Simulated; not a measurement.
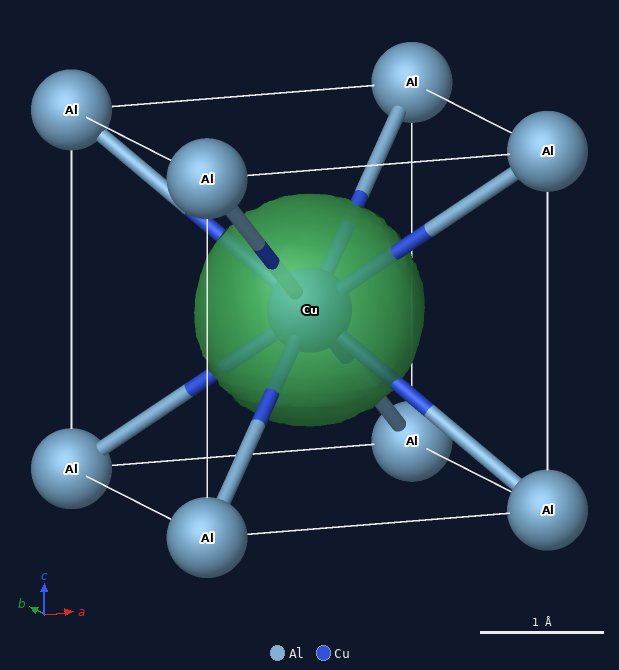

The picture shows: AlCu. Isosurface of the valence pseudo-density at 0.5 e/Å³ (green), seen slightly off an axis. Sticks mark near contacts.

Space group Pm-3m; a cell that goes back to a database of computed crystals (as listed there, or changed since), not necessarily the ambient phase; computed pressure about −5 GPa in this cell; computed without spin polarisation.

All numbers below come from DFT r2SCAN, scalar-relativistic, plane waves, PAW.

> Which contacts does the surface bridge?

At this value the density breaks into separate islands; it holds about 75 % of the electrons treated as valence (semicore included). It bridges none of the near contacts. It is pinched off along the sampled Al–Cu (2.60 Å) contacts. On the grid the lowest density along these lines, outside the cores, is 0.22 e/Å³ (Al–Cu, 2.60 Å).

> Does the calculation make it a metal, or give it a gap?

It is gapless in this calculation (a metal or semimetal).

Run time: a run of the r2SCAN single point behind this (2 atoms in its input) took 22 s (wall time) on one thread of AMD EPYC (Zen 3), with a peak memory of 0.44 GiB. The host was shared, and the program was a development build.
